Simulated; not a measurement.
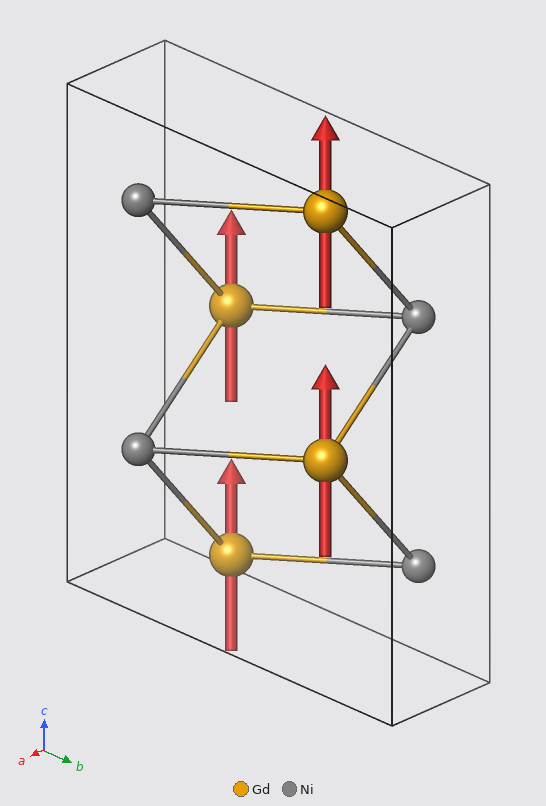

Ball-and-stick drawing of the structure, looking slightly off an axis. The lines enclose the cell (the run's own, in a reduced setting); boundary atoms appear with their images. Arrows are the site magnetic moments above 0.25 μB; longer means larger, and red and blue are up and down (without spin-orbit coupling the axis itself is arbitrary).

This is a metastable state, 1 meV/atom above the lowest found for GdNi. The calculation used DFT, PAW plane waves, PBE, with 420 eV cutoff, k-points about 0.37 Å⁻¹ apart, Fermi-Dirac smearing of 0.1 eV, collinear spins.

Q: Characterise the magnetic order.

A: Ferromagnetic (within this cell). Site moments: 4 Gd +7.0 μB. The net spin moment of the whole cell is 28.9 μB, including what lies between the atoms and on sites without an arrow.

Provenance: a structure as deposited in the Crystallography Open Database, scaled to 104.7 % of the listed volume; not relaxed. A calculation with the program used it as input.

Run time: the run behind this (8 atoms in its input) took 86 s on one thread (processor not recorded). The program was a development build.
